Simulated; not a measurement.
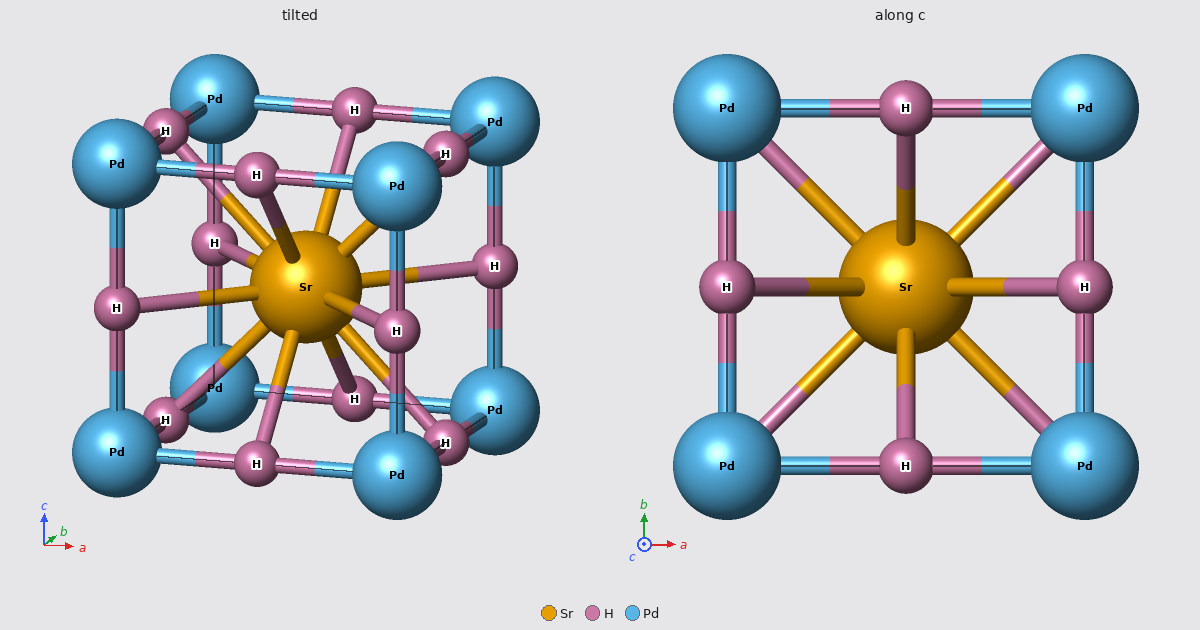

An orthographic ball-and-stick view of the structure, slightly off an axis and along the c axis. The outline marks the conventional unit cell.

The bonds drawn are H–Pd up to 2.31 Å, H–Sr up to 3.04 Å (cut-off distances).

> Find the formula by counting the atoms in the cell.

SrH3Pd. The cell holds 1 Sr, 3 H, 1 Pd, counting shared atoms by their share.

> What are the crystal system and the lattice centring?

Primitive cubic.

> Give the space group.

Pm-3m (No. 221), with Sr on 1b, H on 3d and Pd on 1a.

> What structure family is shown?

Cubic perovskite.

> How is the structure connected?

The bonds build a three-dimensional framework.

Provenance: a structure listed in the Materials Project. Earlier steps of the study may have refined or changed the cell and positions. It was run through an electronic-structure code as a DFT input.

Cost: the PBE single point behind this (5 atoms in its input) needed 4.7 s on one thread (processor not recorded). Launch command: `dft run input.yaml --threads 1 --pin off --max-ram 1331MiB --backend cpu --events-out ev --progress --plain --runs-dir out`. The program was a development build.
